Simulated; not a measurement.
# Single-point calculation of FeHO2 (part 1 of 2)

The run: single-point calculation of FeHO2 (16 atoms in the cell). Method and program: DFT PBE, scalar-relativistic, plane waves, PAW, spin-polarised.

The structure derives from an entry of the Crystallography Open Database. Figures and captions count atoms from 1; the log counts them from 0 in places.

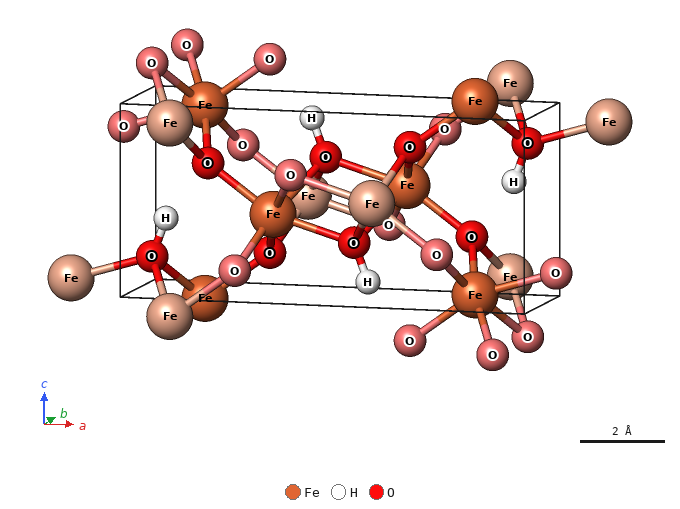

Figure 1. The input geometry (ball-and-stick view of the cell of the calculation, seen slightly off an axis; neighbours outside the cell are drawn fainter).

The input
```yaml
crystal:
  lattice:
    - [10.0612530455, 0.0, 0.0]
    - [0.0, 3.0631485658, 0.0]
    - [0.0, 0.0, 4.6820930765]
  atoms:
    - { symbol: Fe, position: [0.8561236709, 0.25, 0.0637696228], spin: 5.0 }
    - { symbol: Fe, position: [0.1438763291, 0.75, 0.9362303772], spin: 5.0 }
    - { symbol: Fe, position: [0.6438763291, 0.75, 0.5637696228], spin: 5.0 }
    - { symbol: Fe, position: [0.3561236709, 0.25, 0.4362303772], spin: -5.0 }
    - { symbol: H, position: [0.0910054315, 0.25, 0.3927611335] }
    - { symbol: H, position: [0.9089945685, 0.75, 0.6072388665] }
    - { symbol: H, position: [0.4089945685, 0.75, 0.8927611335] }
    - { symbol: H, position: [0.5910054315, 0.25, 0.1072388665] }
    - { symbol: O, position: [0.1951584354, 0.25, 0.6872043216] }
    - { symbol: O, position: [0.8048415646, 0.75, 0.3127956784] }
    - { symbol: O, position: [0.3048415646, 0.75, 0.1872043216] }
    - { symbol: O, position: [0.6951584354, 0.25, 0.8127956784] }
    - { symbol: O, position: [0.0567652633, 0.25, 0.1924322386] }
    - { symbol: O, position: [0.9432347367, 0.75, 0.8075677614] }
    - { symbol: O, position: [0.4432347367, 0.75, 0.6924322386] }
    - { symbol: O, position: [0.5567652633, 0.25, 0.3075677614] }
basis:
  ecutwfc: 420
  ecutrho_ratio: 4
kpoints:
  mp_grid: { grid: [4, 8, 6] }
hamiltonian:
  xc: pbe
scf:
  occupations: { method: gaussian, width: 0.05 }
  lower_state_search: "off"
output:
  forces: true
  stress: true
  eigenvalues: true
  populations: true
magnetization:
  spin_polarized: true
```

Hardware: 4 threads of Intel Xeon @ 2.50GHz (Skylake/Cascade Lake), 64 GiB of memory available, shared host.

Run as:
```bash
dft run input.yaml --threads 4 --pin off --max-ram 10240MiB --backend cpu --events-out ev --progress --plain --runs-dir out
```

Output
```
Engine: dft, x86_64-unknown-linux-gnu
Pseudopotentials: kind: paw
Pseudopotential: Fe, paw, valence charge 16, recommended cutoff 420 eV (normal), Fe.paw
Pseudopotential: H, paw, valence charge 1, recommended cutoff 420 eV (normal), H.paw
Pseudopotential: O, paw, valence charge 6, recommended cutoff 420 eV (normal), O.paw
Functional definition: PBE
  parameter kappa = 0.804
  parameter beta = 0.06672455060314922
  exchange = pbe_x(kappa = kappa, mu = beta*pi^2/3)
  correlation = pbe_c(beta = beta)
Crystal: 16 atoms, lattice volume = 144.298 Å³
Basis set: ecut = 420 eV, 2817 PW (Γ), exchange–correlation on 144×48×64 points (8 copies of the dense FFT grid, shifted against one another)
Bands: 84, of which v1, the nominal top of the filled ones, is band 58 counted from 1 (57 counted from 0)
Symmetry: 2 space group operations
Space group: Pm (ITA 6), of the structure as read, at distance tolerance 5.2e-5 Å
Magnetic group: BNS 6.18 (UNI 25), of the structure as read, at distance tolerance 5.2e-5 Å
k-points: 70 of 192 (time reversal used)
Non-local potential: Fe, projectors of the file, l = 0: 3, l = 1: 2, l = 2: 3, l = 3: 1
Non-local potential: H, projectors of the file, l = 0: 2, l = 1: 1
Non-local potential: O, projectors of the file, l = 0: 2, l = 1: 2, l = 2: 1
PAW form: soft (Blöchl's): semilocal exchange-correlation on the pseudo side does not see the compensation charge
PAW one-centre angular grid: Fe, 590 points (default); XC on 64 Gauss nodes
PAW one-centre angular grid: H, 110 points (default); XC on 64 Gauss nodes
PAW one-centre angular grid: O, 110 points (default); XC on 64 Gauss nodes
Initial density: superposition of atomic densities (chi_scale 0.1, normalization cell, long waves kept (reshape's long-wave potential 0.09 eV rms))
Starting moments: Σ|m| = 20 μB on 4 of 16 sites
Initial wavefunctions: pseudopotential atomic-orbital guess
Functional: x = pbe(κ = 0.804, μ = 0.2195149727645171), c = pbe(β = 0.06672455060314922)
SCF iter   1: F=—  HF=-22533.522684 eV  |F-HF|=—  |Δ(HF+E_count)|=         —  Δρ=3.41e-1 (↑2.03e-1 ↓3.41e-1)  dr2=2.31e2  dr2_m=5.14e1  M=3.092 μB ∫|m|=7.243 μB  β_m=0.30  ethr=3.10e-3  ⟨swp⟩=6.0  Hψ=43879  notcnv=0  defer=19
preconditioner: auto → Kerker (q_TF=auto, 2.631 Å⁻¹)  [metal: Δε(μ)=0.001 eV  Ē_g=13.816 eV  σ=0.050 eV  W_gap=0.01  n_scr=44 (ndim 8)  ℏωp=28.3 eV  f_vac=0.001  D(μ)=11.24/eV (n_scr^D=130)]
spin=Collinear: Kerker preconditioning applied to the charge; magnetization (m = ρ↑ − ρ↓) channel mixes plain (no charge-response kernel on spin).
SCF iter   2: F=—  HF=-22530.270184 eV  |F-HF|=—  |Δ(HF+E_count)|=    3.25e0  Δρ=1.20e-1 (↑9.83e-2 ↓1.20e-1)  dr2=4.50e1  dr2_m=2.79e0  M=10.000 μB ∫|m|=18.979 μB  β_m=1.00  ethr=3.10e-3  ⟨swp⟩=4.0  Hψ=27088  notcnv=0  defer=2250
preconditioner: auto → Resta (q_TF=auto, 2.631 Å⁻¹)  ε∞=5.0  [insulator: Δε(μ)=0.424 eV  Ē_g=14.247 eV  σ=0.050 eV  W_gap=1.00  n_scr=44 (ndim 8)  ℏωp=28.3 eV  f_vac=0.000  D(μ)=0.00/eV (n_scr^D=0)  ε∞_Penn≈5.0]
spin=Collinear: Resta preconditioning applied to the charge; magnetization (m = ρ↑ − ρ↓) channel mixes plain (no charge-response kernel on spin).
SCF iter   3: F=—  HF=-22522.682575 eV  |F-HF|=—  |Δ(HF+E_count)|=    7.59e0  Δρ=5.70e-2 (↑5.70e-2 ↓5.14e-2)  dr2=1.40e1  dr2_m=6.87e-2  M=10.000 μB ∫|m|=18.764 μB  β_m=0.30  ethr=3.10e-3  ⟨swp⟩=3.0  Hψ=23141  notcnv=0  defer=2218
SCF iter   4: F=—  HF=-22522.654703 eV  |F-HF|=—  |Δ(HF+E_count)|=   2.79e-2  Δρ=1.04e-1 (↑5.13e-2 ↓1.04e-1)  dr2=1.31e1  dr2_m=5.62e0  M=7.081 μB ∫|m|=14.689 μB  β_m=0.30  ethr=3.10e-3  ⟨swp⟩=3.0  Hψ=23960  notcnv=0  defer=2230
SCF iter   5: F=—  HF=-22522.404313 eV  |F-HF|=—  |Δ(HF+E_count)|=   2.50e-1  Δρ=4.50e-2 (↑3.53e-2 ↓4.50e-2)  dr2=7.98e0  dr2_m=9.88e-1  M=9.067 μB ∫|m|=16.426 μB  β_m=0.30  ethr=3.10e-3  ⟨swp⟩=2.0  Hψ=15367  notcnv=0  defer=2230
SCF iter   6: F=—  HF=-22522.820598 eV  |F-HF|=—  |Δ(HF+E_count)|=   4.16e-1  Δρ=3.50e-2 (↑2.13e-2 ↓3.50e-2)  dr2=2.78e0  dr2_m=4.12e-1  M=10.000 μB ∫|m|=18.224 μB  β_m=1.00  ethr=3.10e-3  ⟨swp⟩=2.2  Hψ=15325  notcnv=0  defer=2210
SCF iter   7: F=—  HF=-22522.809022 eV  |F-HF|=—  |Δ(HF+E_count)|=   1.16e-2  Δρ=2.33e-2 (↑2.33e-2 ↓2.06e-2)  dr2=2.54e0  dr2_m=1.82e-2  M=10.000 μB ∫|m|=18.390 μB  β_m=1.00  ethr=2.40e-3  ⟨swp⟩=2.0  Hψ=12554  notcnv=0  defer=2204
SCF iter   8: F=—  HF=-22522.692182 eV  |F-HF|=—  |Δ(HF+E_count)|=   1.17e-1  Δρ=1.55e-2 (↑1.55e-2 ↓1.34e-2)  dr2=1.14e0  dr2_m=1.09e-2  M=10.000 μB ∫|m|=18.317 μB  β_m=0.30  ethr=2.19e-3  ⟨swp⟩=2.0  Hψ=10958  notcnv=0  defer=2204
Mixer restart at iter 8: flushing history
spin-set hold released at iteration 8 (site moments contracting): the magnetisation degrees of freedom join the quasi-Newton model from the next iteration; the mixer history was flushed
SCF iter   9: F=—  HF=-22522.615494 eV  |F-HF|=—  |Δ(HF+E_count)|=   7.67e-2  Δρ=1.22e-2 (↑7.09e-3 ↓1.22e-2)  dr2=9.65e-2  dr2_m=9.85e-2  M=9.915 μB ∫|m|=18.005 μB  β_m=0.30  ethr=9.85e-4  ⟨swp⟩=2.1  Hψ=16095  notcnv=0  defer=2223
SCF iter  10: F=—  HF=-22522.652798 eV  |F-HF|=—  |Δ(HF+E_count)|=   3.73e-2  Δρ=7.75e-3 (↑7.75e-3 ↓5.65e-3)  dr2=6.68e-2  dr2_m=4.33e-2  M=9.945 μB ∫|m|=18.059 μB  β_m=0.44  ethr=8.32e-5  ⟨swp⟩=2.3  Hψ=14393  notcnv=0  defer=2227
SCF iter  11: F=—  HF=-22522.699550 eV  |F-HF|=—  |Δ(HF+E_count)|=   4.68e-2  Δρ=7.06e-3 (↑5.59e-3 ↓7.06e-3)  dr2=2.03e-1  dr2_m=1.81e-2  M=9.958 μB ∫|m|=18.100 μB  β_m=0.42  ethr=5.76e-5  ⟨swp⟩=2.0  Hψ=17723  notcnv=0  defer=2227
SCF iter  12: F=—  HF=-22522.705090 eV  |F-HF|=—  |Δ(HF+E_count)|=   5.54e-3  Δρ=4.60e-3 (↑2.69e-3 ↓4.60e-3)  dr2=6.21e-2  dr2_m=8.16e-3  M=9.960 μB ∫|m|=18.070 μB  β_m=0.48  ethr=5.76e-5  ⟨swp⟩=2.0  Hψ=11935  notcnv=0  defer=2227
SCF iter  13: F=—  HF=-22522.709235 eV  |F-HF|=—  |Δ(HF+E_count)|=   4.14e-3  Δρ=2.05e-3 (↑1.19e-3 ↓2.05e-3)  dr2=9.84e-3  dr2_m=1.86e-3  M=9.952 μB ∫|m|=18.077 μB  β_m=0.45  ethr=5.35e-5  ⟨swp⟩=1.6  Hψ=10926  notcnv=0  defer=2227
SCF iter  14: F=—  HF=-22522.709772 eV  |F-HF|=—  |Δ(HF+E_count)|=   5.38e-4  Δρ=4.96e-4 (↑3.60e-4 ↓4.96e-4)  dr2=6.72e-4  dr2_m=1.31e-4  M=9.962 μB ∫|m|=18.081 μB  β_m=0.46  ethr=8.48e-6  ⟨swp⟩=2.1  Hψ=14175  notcnv=0  defer=2227
SCF iter  15: F=—  HF=-22522.709935 eV  |F-HF|=—  |Δ(HF+E_count)|=   1.63e-4  Δρ=1.98e-4 (↑1.86e-4 ↓1.98e-4)  dr2=1.09e-4  dr2_m=2.28e-5  M=9.964 μB ∫|m|=18.089 μB  β_m=0.56  ethr=5.79e-7  ⟨swp⟩=2.1  Hψ=14522  notcnv=0  defer=2227
SCF iter  16: F=—  HF=-22522.709997 eV  |F-HF|=—  |Δ(HF+E_count)|=   6.14e-5  Δρ=2.04e-4 (↑9.63e-5 ↓2.04e-4)  dr2=9.13e-5  dr2_m=1.29e-5  M=9.965 μB ∫|m|=18.090 μB  β_m=0.58  ethr=9.43e-8  ⟨swp⟩=2.1  Hψ=14208  notcnv=0  defer=2227
SCF iter  17: F=—  HF=-22522.710040 eV  |F-HF|=—  |Δ(HF+E_count)|=   4.34e-5  Δρ=1.59e-4 (↑9.76e-5 ↓1.59e-4)  dr2=7.40e-5  dr2_m=7.25e-6  M=9.965 μB ∫|m|=18.090 μB  β_m=0.53  ethr=7.87e-8  ⟨swp⟩=2.0  Hψ=14987  notcnv=0  defer=2227
SCF iter  18: F=—  HF=-22522.710043 eV  |F-HF|=—  |Δ(HF+E_count)|=   2.47e-6  Δρ=2.92e-5 (↑1.93e-5 ↓2.92e-5)  dr2=2.59e-6  dr2_m=2.77e-7  M=9.965 μB ∫|m|=18.090 μB  β_m=0.56  ethr=6.38e-8  ⟨swp⟩=1.8  Hψ=12802  notcnv=0  defer=2227
SCF iter  19: F=—  HF=-22522.710043 eV  |F-HF|=—  |Δ(HF+E_count)|=   4.98e-7  Δρ=1.72e-5 (↑1.19e-5 ↓1.72e-5)  dr2=7.57e-7  dr2_m=1.08e-7  M=9.965 μB ∫|m|=18.090 μB  β_m=0.64  ethr=2.23e-9  ⟨swp⟩=2.0  Hψ=14693  notcnv=0  defer=2227
SCF iter  20: F=—  HF=-22522.710043 eV  |F-HF|=—  |Δ(HF+E_count)|=   2.30e-7  Δρ=1.28e-5 (↑1.28e-5 ↓9.45e-6)  dr2=8.22e-7  dr2_m=3.28e-8  M=9.965 μB ∫|m|=18.090 μB  β_m=0.58  ethr=6.53e-10  ⟨swp⟩=2.0  Hψ=14646  notcnv=0  defer=2227
iter 21 met the thresholds in force, and the SCF goes on: an eigenvalue changes by 1.23 meV, over its tolerance of 0.50 meV (output.eigenvalues, Limitations)
SCF iter  21: F=-22522.710043 eV  HF=-22522.710043 eV  |F-HF|=6.03e-8  |Δ(HF+E_count)|=   6.69e-8  Δρ=7.43e-6 (↑3.34e-6 ↓7.43e-6)  dr2=9.12e-8  dr2_m=2.23e-8  M=9.965 μB ∫|m|=18.090 μB  β_m=0.58  ethr=8.62e-11  ⟨swp⟩=9.8  Hψ=60725  notcnv=0
SCF iter  22: F=-22522.710043 eV  HF=-22522.710043 eV  |F-HF|=3.42e-9  |Δ(HF+E_count)|=   7.38e-9  Δρ=2.54e-6 (↑1.29e-6 ↓2.54e-6)  dr2=9.62e-9  dr2_m=3.02e-9  M=9.965 μB ∫|m|=18.090 μB  ethr=7.86e-11  ⟨swp⟩=2.2  Hψ=32233  notcnv=0
SCF 1 converged in 22 iterations: F = -22522.710043 eV  dr2 = 9.62e-9
  greatest PAW one-centre occupation: 1.003 electrons in one spin orbital (limit 2), on the Fe atom at site 0 (counted from 0), in its partial waves of l = 1
```

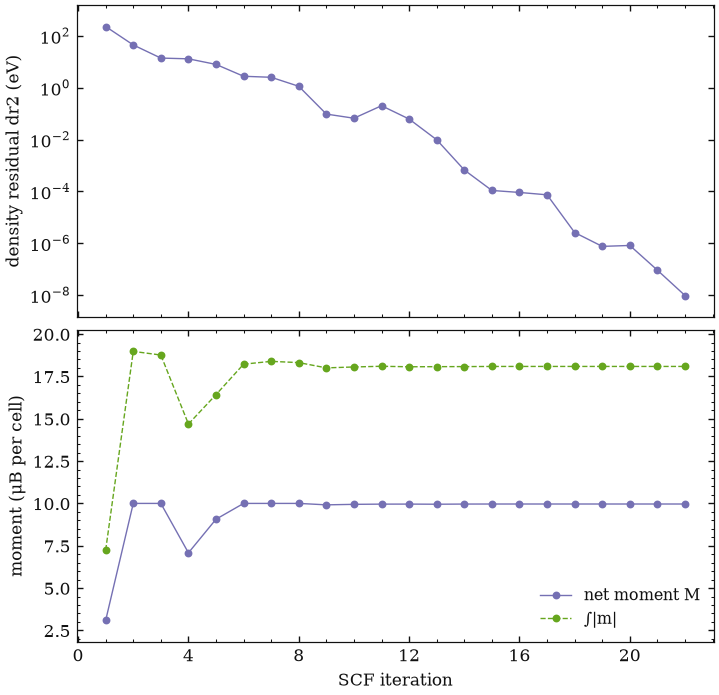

Figure 2. Convergence of the self-consistent field: density residual dr2 and magnetic moment against the SCF iteration. The residual comes down, with one marked jump up, by a factor of about 3, at step 11. The net moment goes from 3.1 to 10.0 μB per cell.

```
SCF converged after 22 iterations
an eigenvalue changed by more than its tolerance at an iteration that met the thresholds in force, so the SCF went on 1 time: the last check found none over its tolerance
Magnetization: 9.9650 μB (62.9825 up, 53.0175 down)
Absolute magnetization: 18.0937 μB (∫|ρ↑−ρ↓|, with the PAW one-centre terms)
Spin contamination: 4.2912 ħ² per cell (⟨S²⟩ above its minimum at these occupations)
Per-site moments (μB) at R_I (Å): [(3.813642101052835, 0.822046052448413), (3.60765159379682, 0.8220460524484132), (3.785915010231041, 0.8220460524484132), (-3.5474615346273257, 0.8220460524484133), (0.003491365394859033, 0.4121793146016786), (0.003787213890449768, 0.41217931460167856), (0.0007345172172314626, 0.41217931460167856), (-0.0001882958596004164, 0.4121793146016785), (0.11612685268058077, 0.714313931899757), (0.4046475441697466, 0.7143139318997571), (-0.08429387934993275, 0.7143139318997571), (0.3932282437148825, 0.7143139318997573), (0.10114787497164929, 0.4121793146016786), (0.1081054840291112, 0.41217931460167856), (-0.022146925672404217, 0.41217931460167856), (0.04773953490956678, 0.4121793146016785)]
Free energy (F): -22522.710043 eV
Harris-Foulkes:  -22522.710043 eV  (|F-HF|=3.42e-9)
Internal energy: -22522.708378 eV  (E = F + TS)
E sigma→0 (E₀):  -22522.709211 eV
Entropy (-TS):   -0.001665 eV (-0.104 meV/atom)
Fermi energy:    8.324234 eV
```

Cost: the PBE single point behind this (16 atoms in its input) took 94 s (wall time) on 4 threads of Intel Xeon Platinum 8259CL (Skylake/Cascade Lake). The machine was shared, so the time is rough. The program was a development build.
